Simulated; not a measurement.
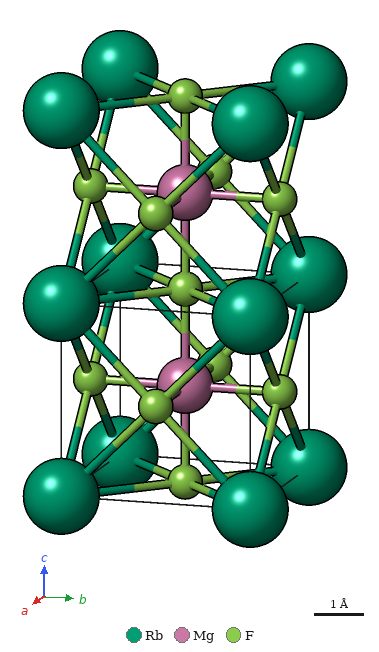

This is solid RbMgF3 (built on the database structure type) at its r2SCAN-relaxed geometry. The picture is a ball-and-stick view of the cell of the calculation, repeated 1 × 1 × 2 with one cell outlined, seen slightly off an axis.

Level of theory: DFT, r2SCAN, plane waves, PAW. Set-up: plane-wave cutoff 500 eV; k-point mesh 6 × 6 × 6; occupations fixed; no spin polarisation.

The variant: The cell is strained by +4.6 % along b and none across it (volume +4.6 %). The atoms were relaxed with r2SCAN under that strain, and this is a single point on that geometry.

> What does the calculation give for the changed structure?

Among the bonded contacts that change: F–Mg 2.030 → 2.030 to 2.123 Å, F–Rb 2.870 → 2.870 to 2.937 Å. The space group (tolerance 0.01 Å) goes from Pm-3m (No. 221) to P4/mmm (No. 123). Energy change: +10.1 meV per atom. The pressure goes from 0.0 to −2.9 GPa. The principal stresses (compression positive) are −4.9 GPa along b and −1.9 GPa across it. All forces vanish by symmetry. The band gap: 8.32 eV before, 7.93 eV after.

Drawn alike, the variant:

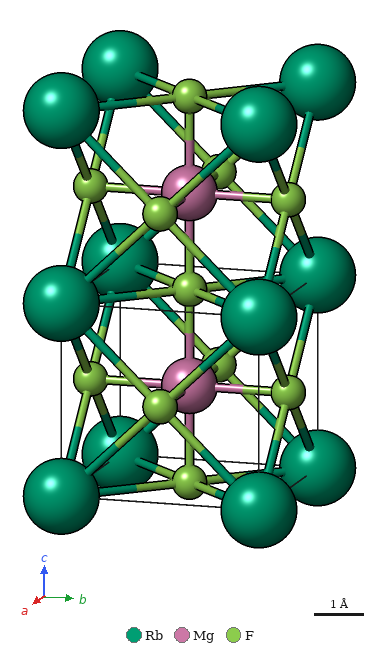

Time and hardware: of two timed runs behind this (r2SCAN single point; inputs of 5 atoms), the shorter needed 1.7 s of wall time and the longer 3.1 s, on 4 threads of Arm Neoverse V2. Launch command: `dft run input.yaml --threads 4 --pin off --max-ram 4608MiB --backend cpu --events-out ev --progress --plain --runs-dir out`. The hosts were shared with other jobs. The program was a development build.
